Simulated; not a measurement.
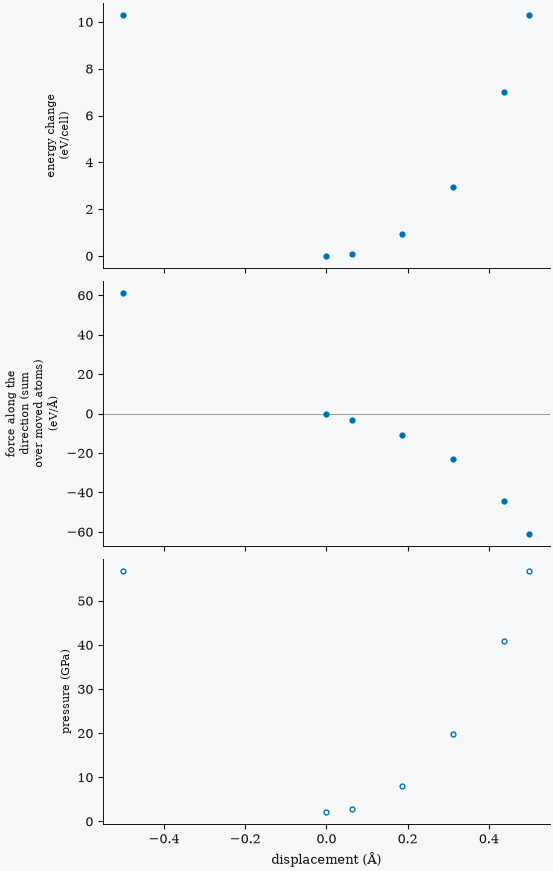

The figure shows the energy change, force along the direction (sum over moved atoms) and pressure against displacement for SnF₄, space group I4/mmm (No. 139).

The given structure:
```yaml
crystal:
  lattice:
    - [-2.02500, 2.02500, 3.96500]
    - [2.02500, -2.02500, 3.96500]
    - [2.02500, 2.02500, -3.96500]
  atoms:
    - { symbol: Sn, position: [0.00000, 0.00000, 0.00000] }
    - { symbol: F, position: [0.23700, 0.23700, 0.00000] }
    - { symbol: F, position: [0.76300, 0.76300, 0.00000] }
    - { symbol: F, position: [0.50000, 0.00000, 0.50000] }
    - { symbol: F, position: [0.00000, 0.50000, 0.50000] }
```

Method: all atoms of one element of a crystal moved along a line, all else fixed, by plane-wave density functional theory with PAW datasets, free energies less that of the undisturbed cell, pressure positive in compression; scalar-relativistic. Level: r2SCAN, no spin polarisation.

- wave cutoff: 500 eV
- k mesh: 8×8×8
- occupations: Gaussian
- smearing width: 0.05 eV
- k shift: (0, 0, 0) (mesh steps)
- start: as given
- moved element: Sn
- direction: (0, 0, 1) (Cartesian unit vector)

The points at displacement −0.375, −0.125, 0.25 and 0.5 follow from computed ones by symmetry.

The points at displacement −0.3750 Å, −0.2500 Å, −0.1250 Å, 0.1250 Å, 0.2500 Å and 0.3750 Å are left out of the plot. What values does the calculation give there?

| displacement (Å) | energy change (eV/cell) | force along the direction (sum over moved atoms) (eV/Å) | pressure (GPa) |
| --- | --- | --- | --- |
| −0.3750 | 4.6 | 32 | 28.9 |
| −0.2500 | 1.7 | 16 | 12.9 |
| −0.1250 | 0.4 | 6 | 4.6 |
| 0.1250 | 0.4 | −6 | 4.6 |
| 0.2500 | 1.7 | −16 | 12.9 |
| 0.3750 | 4.6 | −32 | 28.9 |

Note: reference crystal is not relaxed.

Timing: 9 of the runs behind this (r2SCAN single point; inputs of 5 atoms) needed 22 to 31 s of wall time each (median 28 s), on one thread of Arm Neoverse V1. Launch command: `dft run input.yaml --threads 1 --pin off --max-ram 2560MiB --backend cpu --events-out ev --progress --plain --runs-dir out`. The hosts were shared with other jobs. The program was a development build.
